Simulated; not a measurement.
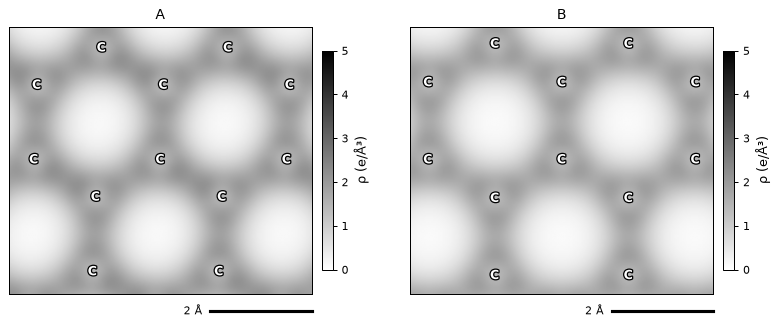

C. The valence charge density (pseudo) of two cells that differ in size and shape, on the (001) plane of each (indices in the axes of the calculation cell), at one length scale and on one colour scale; one has 10.1 and the other 11.1 Å³ an atom.

Level of theory: DFT PBEsol, scalar-relativistic, plane waves, PAW.

The density is the valence pseudo-density of a PAW calculation; it isn't the true density close to the nuclei.

The larger cell:

```
C
1.0
     1.31554   -2.27812    0.00000
     1.31554    2.27812    0.00000
     0.00000    0.00000    7.37782
C
4
Cartesian
  1.3155 1.8985 5.5322
  1.3155 -0.3796 1.8456
  1.3155 -1.8985 1.8456
  1.3155 0.3796 5.5322
```

The smaller cell: a = 2.488 Å, b = 2.488 Å, c = 7.378 Å, α = 90.00°, β = 90.00°, γ = 117.70°.

Q: Which panel shows the smaller cell, and what does the compression change?

A: Panel A is the smaller cell, by 9 % in volume. From the larger cell to the smaller, the shortest C–C contact goes from 1.52 to 1.42 Å, and the density at its midpoint from 1.7 to 2 e/Å³; the pressure goes from −38 to −15 GPa.

PAW datasets: the set soft_1.

Of two timed runs behind this (PBEsol single point; inputs of 4 atoms), the shorter took 18 s of wall time and the longer 19 s, on 2 threads of Arm Neoverse N1. Launch command: `dft run input.yaml --threads 2 --pin off --max-ram 4096MiB --backend cpu --events-out ev --progress --plain --runs-dir out`. The hosts were shared, and the program was a development build.
